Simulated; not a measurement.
Take the following structure.

```xyz
5
Lattice="3.8237 0.0000 0.0000 0.0000 3.8237 0.0000 0.0000 0.0000 4.0250" Properties=species:S:1:pos:R:3 pbc="T T T"
K     0.0000    0.0000    0.0000
Mg    1.9119    1.9119    2.0125
H     0.0000    1.9119    2.0125
H     1.9119    0.0000    2.0125
H     1.9119    1.9119    0.0000
```

Work out the structure from the coordinates.

Answer. This is KMgH₃. Its lattice is primitive tetragonal, its space group P4/mmm (No. 123). With Z = 1, the cell contains 1 K, 1 Mg, 3 H. The polyhedra are MgH6 octahedra; they share corners. The coordination shell of K holds twelve H in a cuboctahedral arrangement at 2.70 to 2.78 Å. Mg is coordinated by six H in an octahedral arrangement at 1.91 to 2.01 Å. About every H there are four K and two Mg in a distorted octahedral arrangement (2.70 to 2.78 Å to K, 1.91 to 2.01 Å to Mg). The bonds build a three-dimensional framework.

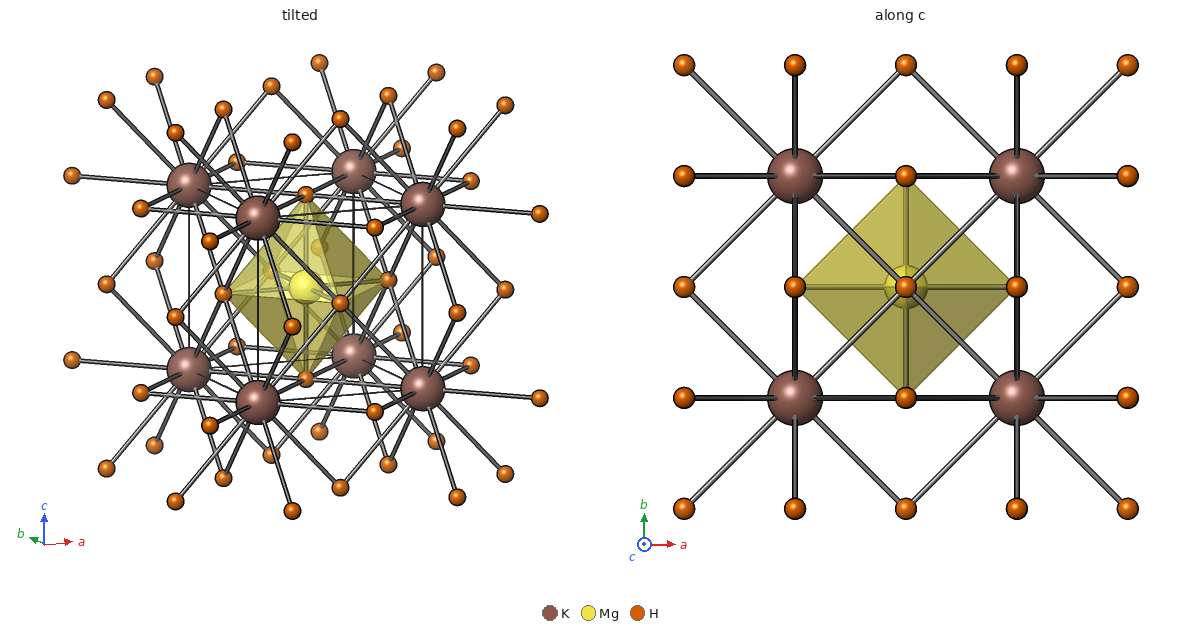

The image is a polyhedral drawing of a crystal, viewed slightly off an axis and along the c axis. Thin lines show the conventional unit cell, with boundary atoms drawn in all their periodic places. Some atoms of the next cells are drawn as well. Colours: potassium brown, magnesium yellow, hydrogen orange.

The structure comes from a structure as deposited in the Crystallography Open Database. The cell was then strained or its atoms displaced on purpose. A calculation with the program used it as input.

The PBEsol single point behind this (5 atoms in its input) took 3.8 s (wall time) on one thread (processor not recorded). Command: `dft run input.yaml --threads 1 --pin off --max-ram 1228MiB --backend cpu --events-out ev --progress --plain --runs-dir out`. The program was a development build.
